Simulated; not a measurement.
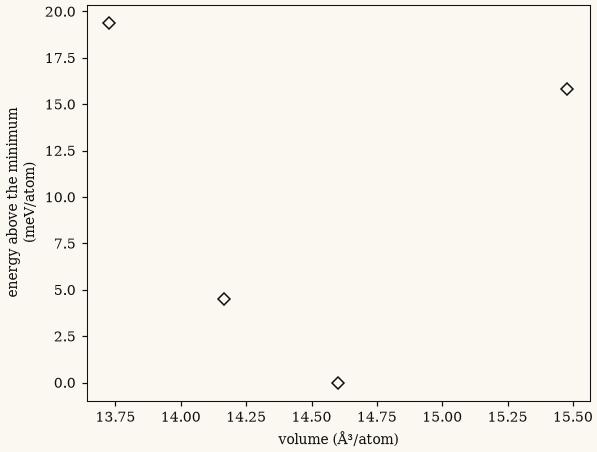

Plotted: energy above the minimum against volume for Al₃Cu, space group P4/mmm (No. 123).

Cell as given: a = 2.774 Å, b = 2.774 Å, c = 7.592 Å, α = 90.00°, β = 90.00°, γ = 90.00°; 4 atoms.

Method: third-order Birch-Murnaghan fit to density functional energies at scaled volumes of the given relaxed cell, shape and atoms relaxed at each volume (as far as symmetry leaves them free); energies count from the fitted minimum; plane waves with PAW datasets, Γ-centred k mesh. Level: r2SCAN, no spin polarisation.

- wave cutoff: 500 eV
- k mesh: 16×16×6
- occupations: Gaussian
- smearing width: 0.1 eV

The point at volume 15.041 Å³/atom is left out of the plot. What does the calculation give there?

```json
{"volume (Å³/atom)": "15.041", "energy above the minimum (meV/atom)": "4.2"}
```

Timing: 5 of the runs behind this (inputs of 4 atoms) needed 29 to 42 s of wall time each (median 35 s), on one thread of AMD EPYC 9R45 (Zen 5). The hosts were shared with other jobs. The program was a development build.
